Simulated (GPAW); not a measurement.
The GPAW input:

```python
from ase import Atoms
from ase.dft.bandgap import bandgap
from ase.io import write
from ase.units import GPa
from gpaw import GPAW, PW, setup_paths

setup_paths.insert(0, '.')

atoms = Atoms(['Ba', 'Ti', 'O', 'O', 'O'],
              cell=[[4.006, 0.0, 0.0],
                    [0.0, 4.006, 0.0],
                    [0.0, 0.0, 4.006]],
              scaled_positions=[[0.5, 0.5, 0.5],
                                [0.0, 0.0, 0.0],
                                [0.0, 0.0, 0.5],
                                [0.0, 0.5, 0.0],
                                [0.5, 0.0, 0.0]],
              pbc=True)

calc = GPAW(mode=PW(800),
            xc='PBEsol',
            kpts={'size': (7, 7, 7), 'gamma': True},
            occupations={'name': 'fermi-dirac', 'width': 0.05},
            nbands=36,
            convergence={'density': 1e-05, 'energy': 1e-05},
            maxiter=150,
            txt='gpaw.txt')
atoms.calc = calc
energy = atoms.get_potential_energy()
forces = atoms.get_forces()
stress = atoms.get_stress()
calc.write('gs.gpw')
write('result.traj', atoms)
print(f'Energy: {energy:.6f} eV')
print('Forces (eV/A):')
print(forces.round(4))
print('Stress (GPa):', (stress / GPa).round(3))
print('Fermi level:', round(calc.get_fermi_level(), 4), 'eV')
print(f'Gap: {bandgap(calc)[0]:.4f} eV, direct: {bandgap(calc, direct=True)[0]:.4f} eV')

path = atoms.cell.bandpath('GXMGRX,MR', npoints=80, eps=1e-4)
bs_calc = calc.fixed_density(kpts=path, symmetry='off', nbands=53,
                             convergence={'bands': 'CBM+6.0', 'eigenstates': 1e-6}, txt='bands.txt')
bs = bs_calc.band_structure()
bs.write('bs.json')
print(f'Gap on the path: {bandgap(bs_calc)[0]:.4f} eV')
```

System: cubic perovskite-type BaTiO₃, space group Pm-3m (No. 221), 5 atoms in the cell.

Level of theory: PBEsol, PAW data sets generated in the run's folder for this functional, no spin polarisation, no spin-orbit coupling, 7×7×7 k mesh, 800 eV cutoff; code GPAW 26.7.0.

What will the band structure and density of states look like? The path is Γ–X–M–Γ–R–X|M–R.

A semiconductor. The gap along this path is 1.73 eV and indirect, from the valence-band top at R to the conduction-band bottom at Γ; the smallest direct gap is 1.87 eV, at Γ. At M the top valence band lies only 0.08 eV lower. Three bands meet at the valence-band top at R: it is triply degenerate (spin aside). The top valence band spans 1.0 eV and the lowest conduction band 2.5 eV. The direct gaps are 2.60 eV at X, 3.60 eV at M and 4.19 eV at R.

LDA, GGA and most meta-GGA functionals understate gaps. The cell is at −3 GPa in this functional. BaTiO3 is cubic only at high temperature; at room temperature it is distorted.

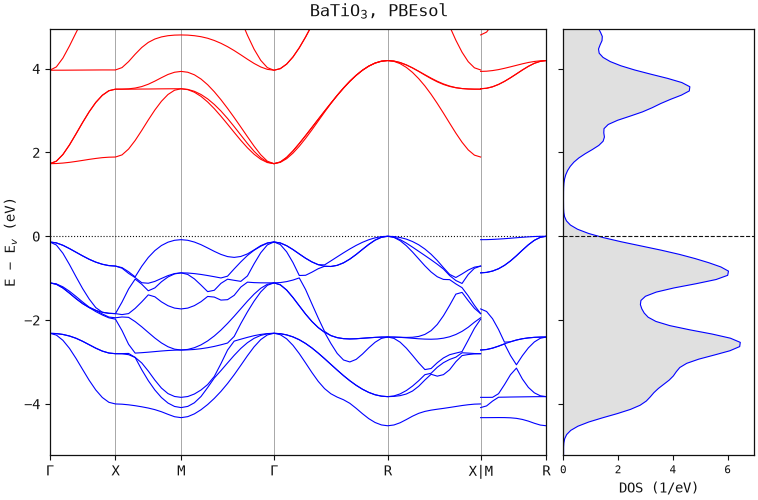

Band structure and density of states. Energies are counted from the top of the valence band. The DOS curve is built from the levels of the k mesh with Gaussians 0.55 eV wide, which also blur the band edges; ripples of that width can come from the mesh.

Timing: the PBEsol band structure behind this (5 atoms in its input) took 92 s of wall time on one thread of Intel Xeon 6975P-C (Granite Rapids). The host was shared with other jobs, which can slow a run.
